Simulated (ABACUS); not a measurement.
# NdSb (Fm-3m) in ABACUS: a series of runs

The runs below take NdSb through single point, with PBE.

Program: ABACUS 3.10.1. These are calculated values, not measurements. Logs are shortened: lines on timing, memory, paths and dates and some standing lists are left out, and cuts for length are marked.

## 1. The structure

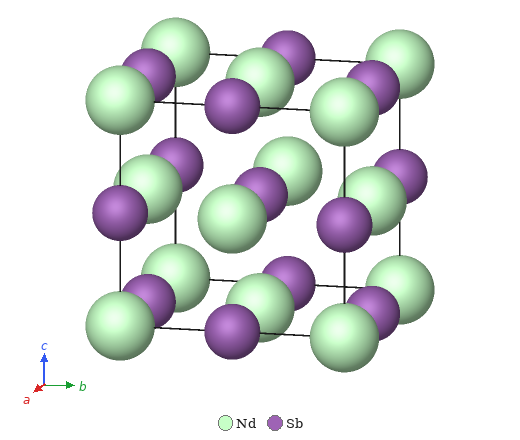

The structure, seen slightly off an axis (neodymium light green, antimony purple).

## 2. Single point, PBE, collinear spin, ferromagnetic start

INPUT reads:

```
INPUT_PARAMETERS
suffix              NdSb
calculation         scf
basis_type          pw
pseudo_dir          ./
symmetry            1
dft_functional      pbe
ecutwfc             81
pseudo_rcut         10
nspin               2
nbands              17
ks_solver           dav
smearing_method     fd
smearing_sigma      0.00367493
scf_thr             1e-08
scf_nmax            100
mixing_type         broyden
mixing_beta         0.4
cal_force           1
cal_stress          1
kpar                4
```

STRU reads:

```
ATOMIC_SPECIES
Nd 144.2420 Nd.upf
Sb 121.7600 Sb.upf

LATTICE_CONSTANT
1.8897261246

LATTICE_VECTORS
0.0000000000 3.1690000000 3.1690000000
3.1690000000 0.0000000000 3.1690000000
3.1690000000 3.1690000000 0.0000000000

ATOMIC_POSITIONS
Direct

Nd
0.0
1
0.0000000000 0.0000000000 0.0000000000 1 1 1 mag 0

Sb
0.0
1
0.5000000000 0.5000000000 0.5000000000 1 1 1 mag 0
```

KPT reads:

```
K_POINTS
0
Gamma
7 7 7 0 0 0
```

Potentials or basis: PseudoDojo NC SR 0.4.1 PBE standard, lanthanides 3+ (f in core), plane waves.

Launch:

```bash
OMP_NUM_THREADS=1 mpirun -np 4 abacus > log
```

running log:

```text
ABACUS v3.10.1

               Atomic-orbital Based Ab-initio Computation at UStc

 ------------------------------------------------------------------------------------

 READING GENERAL INFORMATION
                           global_out_dir = OUT.NdSb/
                           global_in_card = INPUT
                               pseudo_dir = ./
                              orbital_dir =
                                    DSIZE = 4
                                    GSIZE = 1

 READING UNITCELL INFORMATION
                                    ntype = 2
                  lattice constant (Bohr) = 1.88973
              lattice constant (Angstrom) = 1

 READING ATOM TYPE 1
                               atom label = Nd
                      L=0, number of zeta = 1
                      L=1, number of zeta = 1
                      L=2, number of zeta = 1
             number of atom for this type = 1
               magnetization of element 1 = 0

 READING ATOM TYPE 2
                               atom label = Sb
                      L=0, number of zeta = 1
                      L=1, number of zeta = 1
                      L=2, number of zeta = 1
             number of atom for this type = 1
               magnetization of element 2 = 0
          Autoset magnetism for this atom = 1
          Autoset magnetism for this atom = 1

                        TOTAL ATOM NUMBER = 2
DIRECT COORDINATES
    atom                   x                   y                   z     mag                  vx                  vy                  vz
taud_Nd1            0.0000000000        0.0000000000        0.0000000000  1.0000        0.0000000000        0.0000000000        0.0000000000
taud_Sb1            0.5000000000        0.5000000000        0.5000000000  1.0000        0.0000000000        0.0000000000        0.0000000000

                          Volume (Bohr^3) = 429.53
                             Volume (A^3) = 63.6497

 Lattice vectors: (Cartesian coordinate: in unit of a_0)
                   +0              +3.169              +3.169
               +3.169                  +0              +3.169
               +3.169              +3.169                  +0
 Reciprocal vectors: (Cartesian coordinate: in unit of 2 pi/a_0)
            -0.157778           +0.157778           +0.157778
            +0.157778           -0.157778           +0.157778
            +0.157778           +0.157778           -0.157778
 The esolver type has been set to : ksdft_pw

                PAO radial cut off (Bohr) = 10

 Read in pseudopotential file is Nd.upf
                     pseudopotential type = NC
          exchange-correlation functional = PBE
                 nonlocal core correction = 1
                        valence electrons = 11
                                     lmax = 3
                           number of zeta = 4
                     number of projectors = 7
                           L of projector = 0
                           L of projector = 0
                           L of projector = 1
                           L of projector = 1
                           L of projector = 2
                           L of projector = 2
                           L of projector = 3
                PAO radial cut off (Bohr) = 10

 Read in pseudopotential file is Sb.upf
                     pseudopotential type = NC
          exchange-correlation functional = PBE
                 nonlocal core correction = 1
                        valence electrons = 15
                                     lmax = 2
                           number of zeta = 3
                     number of projectors = 6
                           L of projector = 0
                           L of projector = 0
                           L of projector = 1
                           L of projector = 1
                           L of projector = 2
                           L of projector = 2
     initial pseudo atomic orbital number = 19
 The readin total magnetization is 2

 SETUP THE ELECTRONS NUMBER
            electron number of element Nd = 11
      total electron number of element Nd = 11
            electron number of element Sb = 15
      total electron number of element Sb = 15
            AUTOSET number of electrons:  = 26
                           occupied bands = 13
                                   NBANDS = 17
                                   NLOCAL = 18

%%%%%%%%%%%%%%%%%%%%%%%%%%%%%%%%%%%%%%%%%%%%%%%%%%%%%%%%%%%%%%%%%%%%%%%%%%%%%%%%%%%%%%%%%%%%%%%%%%%%%%%%%%
 Warning: the number of valence electrons in pseudopotential > 6 for Nd: [Xe] 4f4 6s2
 Warning: the number of valence electrons in pseudopotential > 5 for Sb: [Kr] 4d10 5s2 5p3
 Pseudopotentials with additional electrons can yield (more) accurate outcomes, but may be less efficient.
 If you're confident that your chosen pseudopotential is appropriate, you can safely ignore this warning.
%%%%%%%%%%%%%%%%%%%%%%%%%%%%%%%%%%%%%%%%%%%%%%%%%%%%%%%%%%%%%%%%%%%%%%%%%%%%%%%%%%%%%%%%%%%%%%%%%%%%%%%%%%

 SETUP THE PLANE WAVE BASIS
 energy cutoff for charge/potential (unit:Ry) = 324
            fft grid for charge/potential = [ 50, 50, 50 ]
                        fft grid division = [ 1, 1, 1 ]
        big fft grid for charge/potential = [ 50, 50, 50 ]
[... 77 lines left out ...]
       5  0.14285714  0.14285714  0.00000000  0.0175       8
       6  0.28571429  0.14285714  0.28571429  0.0700       9
[... 12 lines left out ...]
      19 -0.42857143  0.42857143  0.14285714  0.0700      74
      20 -0.28571429  0.42857143  0.28571429  0.0700      75

                               nkstot now = 20
[... K-POINTS DIRECT COORDINATES: 20 rows ...]

           k-point number in this process = 5
       minimum distributed K point number = 5
[... stars of the k points ...]
                             nks(nspin=2) = 10
                          nkstot(nspin=2) = 40

[... K-POINTS CARTESIAN COORDINATES: 10 rows ...]

[... K-POINTS DIRECT COORDINATES: 10 rows ...]

 SETUP PLANE WAVES FOR WAVE FUNCTIONS
     energy cutoff for wavefunc (unit:Ry) = 81
              fft grid for wave functions = [ 50, 50, 50 ]
                    number of plane waves = 5985
                         number of sticks = 433

 PARALLEL PW FOR WAVE FUNCTIONS
     PROC   COLUMNS(POT)             PW
        1            433           5985
 --------------- sum -------------------
        1            433           5985

 SETUP NONLOCAL PSEUDOPOTENTIALS IN PLANE WAVE BASIS
 Nd non-local projectors:
 projector 1 L=0
 projector 2 L=0
 projector 3 L=1
 projector 4 L=1
 projector 5 L=2
 projector 6 L=2
 projector 7 L=3
 Sb non-local projectors:
 projector 1 L=0
 projector 2 L=0
 projector 3 L=1
 projector 4 L=1
 projector 5 L=2
 projector 6 L=2
      TOTAL NUMBER OF NONLOCAL PROJECTORS = 43

 Init Non-Local PseudoPotential table :
 Init Non-Local-Pseudopotential done.

                                     npwx = 5300

 Make real space PAO into reciprocal space.
       max mesh points in Pseudopotential = 1001
     dq(describe PAO in reciprocal space) = 0.01
                                    max q = 1084

 number of pseudo atomic orbitals for Nd is 4
WARNING: norm of atomic wavefunction # 3 of atomic type Nd is 0.999619, renormalized
WARNING: norm of atomic wavefunction # 4 of atomic type Nd is 0.998596, renormalized

 number of pseudo atomic orbitals for Sb is 3
WARNING: norm of atomic wavefunction # 3 of atomic type Sb is 0.999907, renormalized

 -------------------------------------------
 SELF-CONSISTENT
 -------------------------------------------
                                 init_chg = atomic

 PW ALGORITHM --------------- ION=   1  ELEC=   1--------------------------------

 Notice: Threshold on eigenvalues was too large.
 hsover_error=0.26 > DRHO=0.0446164
 Origin diag ethr = 0.01
 New diag ethr = 0.000171602
          total magnetism (Bohr mag/cell) = 0.0472284
       absolute magnetism (Bohr mag/cell) = 0.0496229
                        nelec for spin up = 13.0236
                      nelec for spin down = 12.9764

 Density error is 0.0452151701089
                          Error Threshold = 0.000171601543555
----------------------------------------------------------
     Energy           Rydberg                 eV
----------------------------------------------------------
 E_KohnSham     -258.5200667805      -3517.3459555555
 E_Harris       -258.1717920585      -3512.6074348665
 E_Fermi        0.7553952691         10.2776799015
----------------------------------------------------------
[... 135 lines left out ...]
 Density error is 6.21674564044e-09
                          Error Threshold = 1.34783009633e-10
----------------------------------------------------------
     Energy           Rydberg                 eV
----------------------------------------------------------
 E_KohnSham     -258.5290835920      -3517.4686355696
 E_KS(sigma->0) -258.5289433051      -3517.4667268684
 E_Harris       -258.5286652641      -3517.4629439263
 E_band         -16.7647073082       -228.0955446932
 E_one_elec     -87.9149902487       -1196.1448069971
 E_Hartree      56.1031982410        763.3231721012
 E_xc           -64.2422299394       -874.0603794017
 E_Ewald        -162.4747810711      -2210.5828038696
 E_entropy(-TS) -0.0002805738        -0.0038174024
 E_descf        0.0000000000         0.0000000000
 E_exx          0.0000000000         0.0000000000
 E_Fermi        0.7598850822         10.3387669433
----------------------------------------------------------

 charge density convergence is achieved
 final etot is -3517.4686356 eV
 EFERMI = 10.338766943 eV

 STATE ENERGY(eV) AND OCCUPATIONS    NSPIN == 2
SPIN UP :
 1/5 kpoint (Cartesian) = 0.0000 0.0000 0.0000 (5209 pws)
       1       -27.5996     0.00291545
       2       -17.6078     0.00291545
       3       -17.6078     0.00291545
       4       -17.5759     0.00291545
       5       -17.5759     0.00291545
       6       -17.5759     0.00291545
[... 9 lines left out ...]
      16        12.0673    2.82291e-18
[... 63 lines left out ...]
       4       -17.5762      0.0174927
       5       -17.5752      0.0174927
       6       -17.5752      0.0174927
[... 9 lines left out ...]
      16        12.6956    5.91227e-23
      17        12.6956    5.91227e-23

SPIN DOWN :
 1/5 kpoint (Cartesian) = 0.0000 0.0000 0.0000 (5209 pws)
       1       -27.5998     0.00291545
       2       -17.6078     0.00291545
       3       -17.6078     0.00291545
       4       -17.5759     0.00291545
       5       -17.5759     0.00291545
       6       -17.5759     0.00291545
[... 9 lines left out ...]
      16        12.0672    2.83044e-18
      17        14.2343    4.25384e-37

[... levels at 4 further k points ...]

------------------------------------------------------------------------------------------
 TOTAL-FORCE (eV/Angstrom)
------------------------------------------------------------------------------------------
                       Nd1         0.0000000000         0.0000000000         0.0000000000
                       Sb1         0.0000000000         0.0000000000         0.0000000000
------------------------------------------------------------------------------------------

----------------------------------------------------------------
 TOTAL-STRESS (KBAR)
----------------------------------------------------------------
        12.8879133467         0.0000000000         0.0000000000
        -0.0000000000        12.8879133467         0.0000000000
        -0.0000000000         0.0000000000        12.8879133467
----------------------------------------------------------------
 TOTAL-PRESSURE: 12.887913 KBAR

 --------------------------------------------
 !FINAL_ETOT_IS -3517.4686355695671409 eV
 --------------------------------------------
```

Wall time 36 s (4 MPI ranks of Intel Xeon Platinum 8259CL at 2.50GHz (Skylake/Cascade Lake), shared host); peak memory 0.56 GiB.

Results:

* Free energy: -3517.4686 eV
* Band gap on the k mesh: none (metal or under the smearing width)
* Net moment: 0.00 μB per cell
* Absolute moment: 0.00 μB per cell

Levels at points of the mesh, in eV from the Fermi level:
Spin up:
```
           k point  band 9  band 10  band 11  band 12  band 13  band 14  band 15  band 16  band 17
(0.00, 0.00, 0.00)  -18.98    -9.41     0.80     1.07     1.07     1.07     1.73     1.73     3.90
```
Spin down:
```tsv
k point	band 11	band 12	band 13	band 14	band 15	band 16
(0.00, 0.00, 0.00)	0.80	1.07	1.07	1.07	1.73	1.73
```

Caveat: the magnetic or orbital state may not be the lowest; all typed moments are zero, and the program then starts from 1 μB on every atom; spin-orbit coupling is left out, which moves the levels of the heavy elements; the 4f electrons are frozen in the core as for a trivalent ion, so they carry no moment and show no levels. The state reached can hang on the start; a lower one may exist.

## 3. Single point, PBE, collinear spin, ferromagnetic start (atoms moved at random, drawn with an rms of 0.05 Å)

INPUT is that of step 2.

Edit STRU of step 2 so:

```diff
@@ -18,3 +18,3 @@
 1
-0.0000000000 0.0000000000 0.0000000000 1 1 1 mag 0
+-0.0104350000 -0.0013560000 0.0110870000 1 1 1 mag 0
 
@@ -23,2 +23,2 @@
 1
-0.5000000000 0.5000000000 0.5000000000 1 1 1 mag 0
+0.5065700000 0.5080250000 0.4962980000 1 1 1 mag 0
```

KPT is that of step 2.

Potentials or basis: PseudoDojo NC SR 0.4.1 PBE standard, lanthanides 3+ (f in core), plane waves.

Launch:

```bash
OMP_NUM_THREADS=1 mpirun -np 4 abacus > log
```

Run time: 5.5 min. Hardware: 4 MPI ranks of Intel Xeon Platinum 8259CL at 2.50GHz (Skylake/Cascade Lake), shared host; peak memory 1 GiB.

The run converged. Its results:

| Property | Result |
| --- | --- |
| Free energy | -3517.4509 eV |
| Largest force | 0.410 eV/Å |
| Band gap on the k mesh | none (metal or under the smearing width) |
| Net moment | 0.00 μB per cell |
| Absolute moment | 0.00 μB per cell |

Forces on the atoms (eV/Å):
```
Nd  -0.082  0.033  0.401
Sb   0.082 -0.033 -0.401
```

Levels at points of the mesh, in eV from the Fermi level:
Spin up:
```tsv
k point	band 9	band 10	band 11	band 12	band 13	band 14	band 15	band 16	band 17
(0.00, 0.00, 0.00)	-18.99	-9.41	0.64	0.65	0.70	1.06	1.21	1.22	1.73
```
Spin down:
```
           k point  band 9  band 10  band 11  band 12  band 13  band 14  band 15  band 16  band 17
(0.00, 0.00, 0.00)  -18.99    -9.41     0.64     0.65     0.70     1.06     1.21     1.22     1.73
```

Caveat: the magnetic or orbital state may not be the lowest; all typed moments are zero, and the program then starts from 1 μB on every atom; spin-orbit coupling is left out, which moves the levels of the heavy elements; the 4f electrons are frozen in the core as for a trivalent ion, so they carry no moment and show no levels. The state reached can hang on the start; a lower one may exist.
